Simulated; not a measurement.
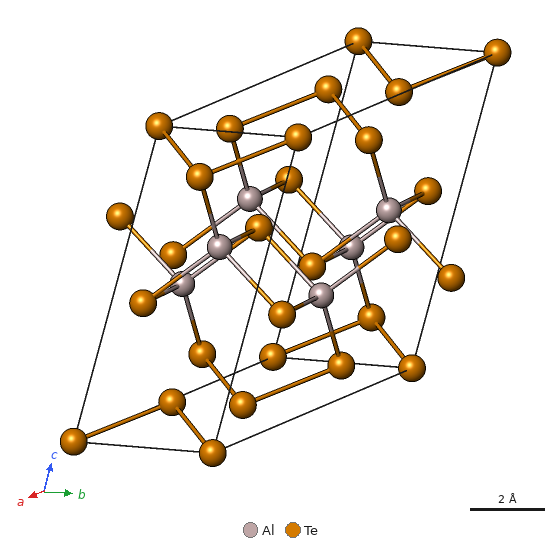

A ball-and-stick rendering, viewed slightly off an axis. The frame is the conventional unit cell; atoms at its boundary are shown with their periodic copies. Some neighbours outside the box are added.

The composition is Al2Te5.

Q: What does the coordination shell of Al look like?

A: Each Al has four Te in a distorted tetrahedral arrangement at about 2.6 to 2.7 Å.

Q: Describe the connectivity.

A: The bonds build Al2Te5 layers parallel to (20-1).

The cell started as a structure listed in the Materials Project. What is shown is the relaxed result from DFT PBEsol, scalar-relativistic, plane waves, PAW.

Cost: the PBEsol cell relaxation behind this (7 atoms in its input) took 64 s of wall time on 2 threads of Arm Neoverse V1, with a peak memory of 0.89 GiB. The host was shared, and the program was a development build.
